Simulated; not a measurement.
```yaml
crystal:
  lattice:
    - [0.00000, 2.31291, -2.31291]
    - [4.62582, 0.00000, 0.00000]
    - [0.00000, -2.31291, -2.31291]
  atoms:
    - { symbol: Li, position: [0.00000, 0.25000, 0.53450] }
    - { symbol: Li, position: [0.50000, 0.75000, 0.03450] }
    - { symbol: Li, position: [0.00000, 0.75000, 0.53450] }
    - { symbol: Li, position: [0.50000, 0.25000, 0.03450] }
    - { symbol: O, position: [0.00000, 0.00000, 0.97007] }
    - { symbol: O, position: [0.50000, 0.50000, 0.47007] }
```

Space group Imm2; not relaxed (largest force 1.1 eV/Å); computed pressure about 2 GPa in this cell.

Level of theory: DFT PBE, scalar-relativistic, plane waves, PAW.

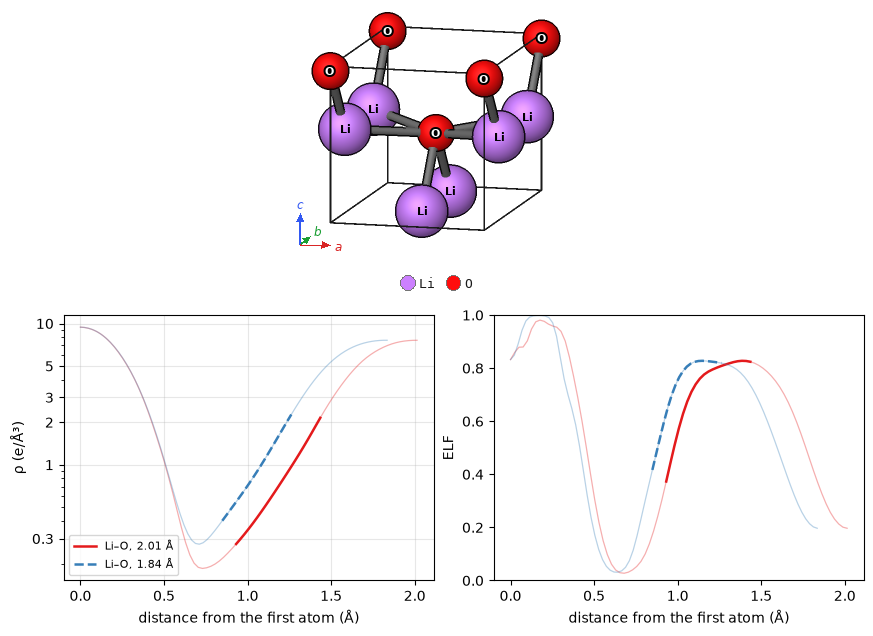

Li2O. Valence electron density and ELF along straight lines between neighbouring atoms. Thin, pale parts lie inside the atomic spheres. The structure is drawn too.

Core electrons are frozen (PAW), and the valence fields are smoothed inside the atomic spheres.

Compare the contacts.

Li–O (2.01 Å): ρ at the midpoint is about 0.35 e/Å³; the ELF peaks at about 0.85 in the valence shell of O, 0.6 Å from its nucleus, and falls to about 0 next to Li: a largely ionic contact.
Li–O (1.84 Å): the density is about 0.52 e/Å³ at the midpoint; the ELF peaks at about 0.85 in the valence shell of O, 0.7 Å from its nucleus, and falls to about 0.05 next to Li; a largely ionic contact.

Run time: the PBE single point behind this (3 atoms in its input) took 3.1 s on one thread of Arm Neoverse V2. Command: `dft run input.yaml --threads 1 --pin off --max-ram 2048MiB --backend cpu --events-out ev --progress --plain --runs-dir out`. The host was shared, so the time is rough. The program was a development build.
